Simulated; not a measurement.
**AlAs (F-43m): band gap under exact exchange in Python**

How does exact exchange change the gap of AlAs (F-43m)? Aim: the band gap under exact exchange, for AlAs (F-43m), run from a script.

All numbers are computed with an electronic-structure code, driven from Python. The levels of theory stand in the script.

**1. The structure**

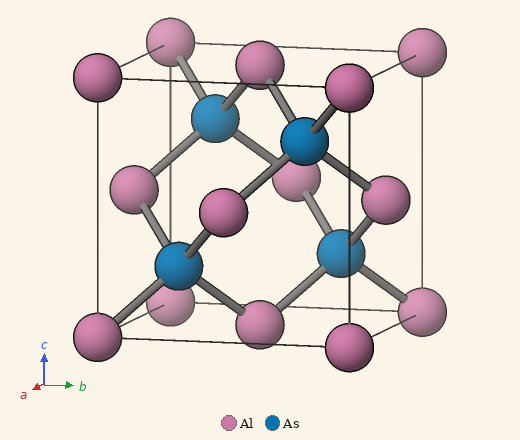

The starting structure, viewed slightly off an axis; aluminium pink, arsenic blue. The cell is the conventional one. Atoms on cell faces are repeated.

Input file alas.extxyz:

```xyz
2
Lattice="0.0 2.8304 2.8304 2.8304 0.0 2.8304 2.8304 2.8304 0.0" Properties=species:S:1:pos:R:3 pbc="T T T"
Al    0.00000000    0.00000000    0.00000000
As    1.41520000    1.41520000    1.41520000
```

**2. The code**

alas_hybrid.py

```python
import dft as az
import numpy as np

config = {
    "k_spacing": 0.62,
    "smearing": "fixed",
}


def count_gap(report):
    # lowest empty less highest filled band, counting bands; zero where they overlap
    return max(report.get("gap_by_band_count_ev") or 0.0, 0.0)

alas = az.Crystal.from_extxyz("alas.extxyz")

base = (
    alas.calculation()
    .accuracy("low")
    .kpoints(spacing=config["k_spacing"])
    .occupations(config["smearing"])
    .band_table()
)
rows = []
for value in ["pbe", "pbe0", "b3lyp"]:
    summary = base.functional(value).run(threads=1).report
    width = summary["fermi_energy_ev"] - min(e for e in summary["eigenvalues_ev"][0] if e > summary["fermi_energy_ev"] - 10)
    rows.append((value, count_gap(summary), width, summary.get("hybrid", {}).get("n_outer", 0), summary["n_iterations"]))
for row in rows:
    print("; ".join(f"{name} = {round(v, 4) if isinstance(v, float) else v}" for name, v in zip(["functional", "gap by band count eV", "E_F less lowest level within 10 eV (first k)", "exchange loops", "iterations"], row)))
```

**3. The input behind the calls**

The package turns the script's settings into the engine's input (first run):

```yaml
crystal:
  lattice:
    - [0.0, 2.8304, 2.8304]
    - [2.8304, 0.0, 2.8304]
    - [2.8304, 2.8304, 0.0]
  atoms:
    - { symbol: Al, position: [0.0, 0.0, 0.0] }
    - { symbol: As, position: [0.25, 0.25, 0.25] }
accuracy: low
kpoints:
  mp_grid:
    kspacing: 0.62
hamiltonian:
  xc: pbe
scf:
  occupations:
    method: fixed
output:
  eigenvalues: true
```

**4. Running it**

Run with:

```sh
> python alas_hybrid.py
```

Output:

```text
DeckWarning: basis.ecutwfc = 420 eV, auto-derived from the records' recommended cutoffs: set by Al (normal level)
functional = pbe; gap by band count eV = 1.4208; E_F less lowest level within 10 eV (first k) = 0.0; exchange loops = 0; iterations = 6
functional = pbe0; gap by band count eV = 2.7685; E_F less lowest level within 10 eV (first k) = 0.0; exchange loops = 2; iterations = 11
functional = b3lyp; gap by band count eV = 2.7605; E_F less lowest level within 10 eV (first k) = 0.0; exchange loops = 2; iterations = 11
```

(Warnings from the package without file and line.)

Wall time 15 s (1 thread of Arm Neoverse V2, shared host); peak memory 0.72 GiB.

**5. Inputs of later runs**

The engine's inputs for the other runs:

Run 2, against run 1:

```diff
@@ -14 +14 @@
-  xc: pbe
+  xc: pbe0
```

Run 3, against run 1:

```diff
@@ -14 +14 @@
-  xc: pbe
+  xc: b3lyp
```

**6. Run by run**

The 3 runs, in the order started:

```csv
run,functional,energy (eV/atom),gap on the mesh (eV),SCF cycles,CPU time (s)
1,pbe,-2697.2433,1.42,6,0.51
2,pbe0,-2698.1807,2.77,11,6
3,b3lyp,-2704.0767,2.76,11,6.1
```

Totals under unlike functionals or potentials can't be compared directly.

**7. Results**

```
       quantity                         value
  runs compared                             3
gap on the mesh  1.42 (pbe) to 2.77 eV (pbe0)
```

What this shows: PBE gives 1.42 eV, PBE0 gives 2.77 eV and B3LYP gives 2.76 eV. The widest is 1.35 eV above the narrowest. These settings explore the input space; cutoff and mesh may be short of convergence. The computed bands are complete only to about 4.3 eV above the Fermi level. Under fixed occupations the level called the Fermi level is the highest filled one on the SCF mesh; off the mesh a filled band can lie a little above it. Energy and stress would still move on a finer k-point mesh. The starting cell is as deposited in a crystallographic database. Gaps and levels are Kohn-Sham values on a finite set of k-points. Gaps are read on a coarse mesh, so the true band edges can lie between its points.
